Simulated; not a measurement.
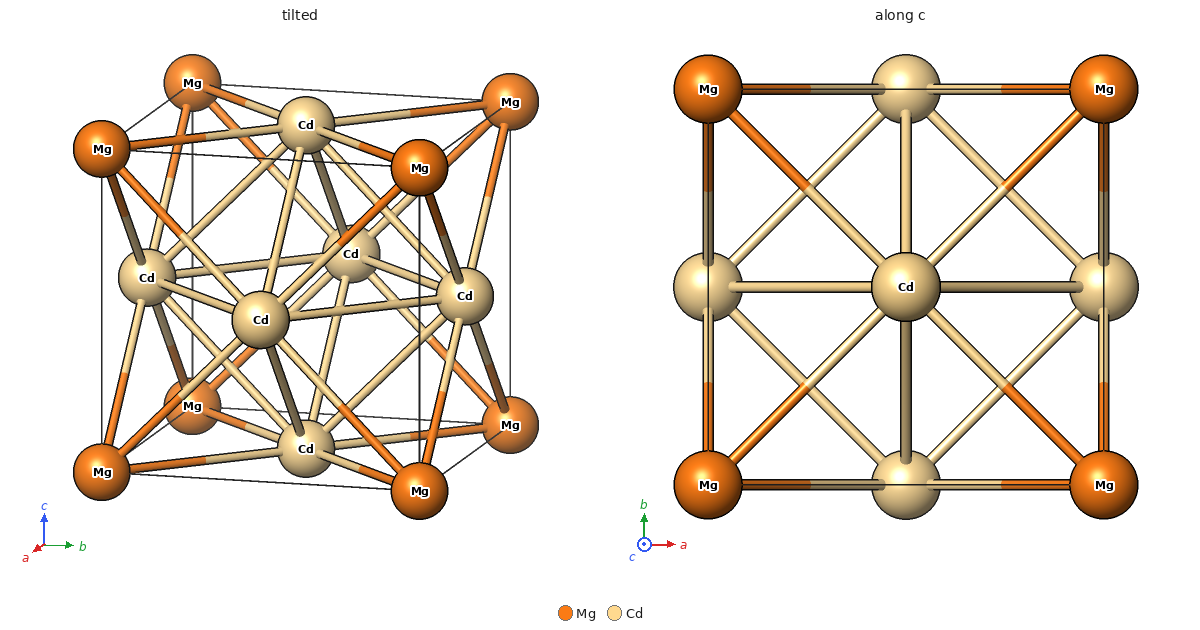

An orthographic ball-and-stick view of the structure, slightly off an axis and along the c axis. The edges of the conventional unit cell are marked. Cell: a = 4.397 Å, b = 4.397 Å, c = 4.397 Å, α = 90.00°, β = 90.00°, γ = 90.00°.

Explain the picture.

- The structure is one of MgCd₃.
- Space group Pm-3m (No. 221), lattice primitive cubic.
- In terms of structure types, this is Cu₃Au (L1₂) type.
- Counting shared atoms by their share gives 1 Mg, 3 Cd, or 4 atoms.
- Each Mg atom is coordinated by twelve Cd in a cuboctahedral arrangement at about 3.1 Å. Cd sits among eight Cd and four Mg in a cuboctahedral arrangement (about 3.1 Å to Cd, 3.1 Å to Mg).
- The bonds build a three-dimensional framework.

The initial geometry was a structure listed in the Materials Project. Earlier steps of the study may have refined or changed the cell and positions. A calculation with the program used it as input.

Timing: the r2SCAN single point behind this (4 atoms in its input) needed 91 s of wall time on one thread of Arm Neoverse V1. The host was shared, and the program was a development build.
